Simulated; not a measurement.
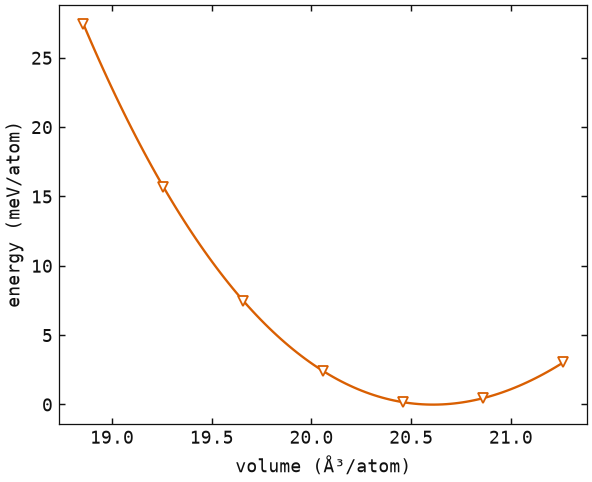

The figure shows the energy against volume for K₂NiO₂, space group I4/mmm (No. 139).

Structure:
```
CELL_PARAMETERS angstrom
-1.97640 1.97640 6.41920
1.97640 -1.97640 6.41920
1.97640 1.97640 -6.41920
ATOMIC_POSITIONS crystal
Ni 0.00000 0.00000 0.00000
K 0.34260 0.34260 0.00000
K 0.65740 0.65740 0.00000
O 0.13140 0.13140 0.00000
O 0.86860 0.86860 0.00000
```

Calculation: plane-wave DFT, collinear spins; energies at scaled volumes of the given cell, shape and fractions fixed, counted from the fit's minimum, third-order Birch-Murnaghan fit. Level: PBE, collinear spin.

k mesh 9×9×9; occupations Fermi–Dirac; smearing width 0.05 eV; potentials built-in PAW; wave cutoff 420 eV; density cutoff 1680 eV.

From this curve and the settings, what does the calculation give for the pressure at the same points?

The pressure falls from 5.44 GPa at volume 18.86 Å³/atom to −1.45 GPa at 21.26 Å³/atom, and changes sign near 20.62 Å³/atom.

```tsv
volume (Å³/atom)	pressure (GPa)
18.86	5.44
19.26	3.96
19.66	2.63
20.06	1.44
20.46	0.37
20.86	-0.59
21.26	-1.45
```

Caveats: the atomic fractions, and in a volume scan the shape, are frozen while scaling, which makes layered, chain and framework solids too stiff.

Time and hardware: the PBE equation of state behind this (5 atoms in its input) took 2.4 min of wall time on 2 threads of Intel Xeon at 2.7 GHz. The host was shared with other jobs. The program was a development build.
